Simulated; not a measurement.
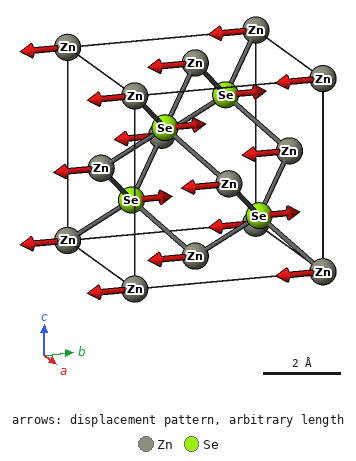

The lowest optical mode of crystalline ZnSe relaxed at 22 GPa, space group F-43m (No. 216), at the zone centre. The red arrows are the displacements of the atoms (eigenvector over the root of the mass), of arbitrary overall length and sign. The picture is a ball-and-stick view of the conventional cell (4 times the calculation's cell), seen slightly off an axis. Lengths and directions refer to the drawn axes.

All numbers below come from DFT LDA, scalar-relativistic, plane waves, PAW. (plane-wave cutoff 420 eV; k-point mesh 10 × 10 × 10; occupations fixed; target pressure 22 GPa; no spin polarisation)

Frequencies are those without the non-analytic (LO–TO) term.

Q: Is the structure stable against all modes at this point?

A: Yes: this softest mode has a real frequency, and so have all others here. That speaks for this wave vector alone: the rest of the zone isn't judged here. This is the T₂ mode (triply degenerate; one member of the set is drawn) at 298 cm⁻¹, the only optical level, infrared- and Raman-active by symmetry. The Zn sublattice moves against the Se sublattice, along b; the kinetic energy is shared as Zn 55 %, Se 45 %. Its infrared intensity is 5.3 (D/Å)²/amu for the set. The value is the transverse one; the longitudinal partner lies at 321 cm⁻¹.

The LDA phonon run behind this took 61 s of wall time on one thread of Intel Xeon 6975P-C (Granite Rapids), with a peak memory of 0.86 GiB. Command: `dft run input.yaml --threads 1 --pin off --max-ram 3072MiB --backend cpu --events-out ev --progress --plain --runs-dir out`. The host was shared with other jobs. The program was a development build.
